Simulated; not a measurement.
Read the following structure.

```cif
data_structure
_symmetry_space_group_name_H-M 'P 1'
_symmetry_Int_Tables_number 1
_cell_length_a 3.7698
_cell_length_b 4.3374
_cell_length_c 25.2605
_cell_angle_alpha 90.000
_cell_angle_beta 90.000
_cell_angle_gamma 112.552
_cell_volume 381.45
loop_
_atom_site_label
_atom_site_type_symbol
_atom_site_fract_x
_atom_site_fract_y
_atom_site_fract_z
_atom_site_occupancy
B1 B 0.00113 0.50038 0.35944 1
N1 N 0.00157 0.16719 0.35944 1
B2 B 0.00113 0.00038 0.40901 1
N2 N 0.00157 0.66719 0.40901 1
B3 B 0.00113 0.50038 0.45858 1
N3 N 0.00157 0.16719 0.45858 1
B4 B 0.00305 0.00227 0.50800 1
N4 N 0.00291 0.66946 0.50807 1
B5 B 0.00545 0.50370 0.55758 1
N5 N 0.00630 0.17079 0.55791 1
B6 B 0.01085 0.99986 0.60604 1
N6 N 0.01117 0.67706 0.60635 1
H1 H 0.01531 0.55253 0.64056 1
```

Q: Characterise the structure given above.

A: It has the composition B₆HN₆. The cell holds 13 atoms (6 B, 1 H, 6 N), Z = 1. Each H has one N at 1.02 Å. The bonds build B6HN6 chains along [010].

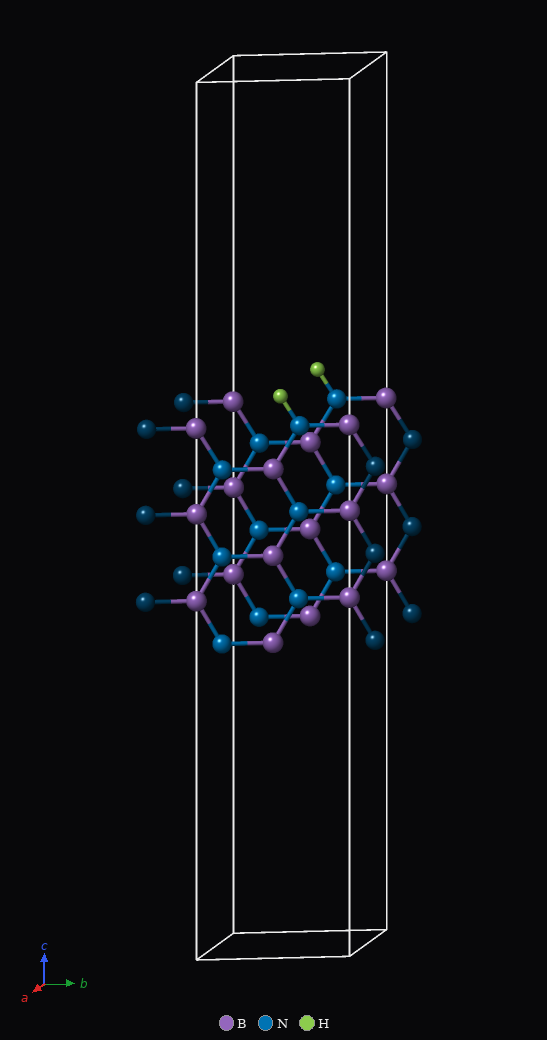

The crystal in a ball-and-stick representation, seen slightly off an axis. One simulation cell is outlined, and atoms on its boundary appear in each equivalent place. Neighbours across the faces are drawn wherever a bond reaches them, in fainter colours. Colours: boron purple, hydrogen green, nitrogen blue.

Its origin is a structure based on an entry of the Materials Project, from which, or from its relaxed cell, a slab was cut and an adsorbate added. The atoms were relaxed in a fixed cell with DFT PBEsol, scalar-relativistic, plane waves, PAW, but for six held in place.

Some atoms or directions were held in place while the rest relaxed, and force components of up to 5.8 eV/Å remain.

Time and hardware: the PBEsol relaxation behind this (13 atoms in its input) needed 11 min of wall time on one thread of Intel Xeon Platinum 8375C (Ice Lake), with a peak memory of 1 GiB. Command: `dft run input.yaml --threads 1 --pin off --max-ram 2560MiB --backend cpu --events-out ev --progress --plain --runs-dir out`. The host was shared, so the time is rough. The program was a development build.
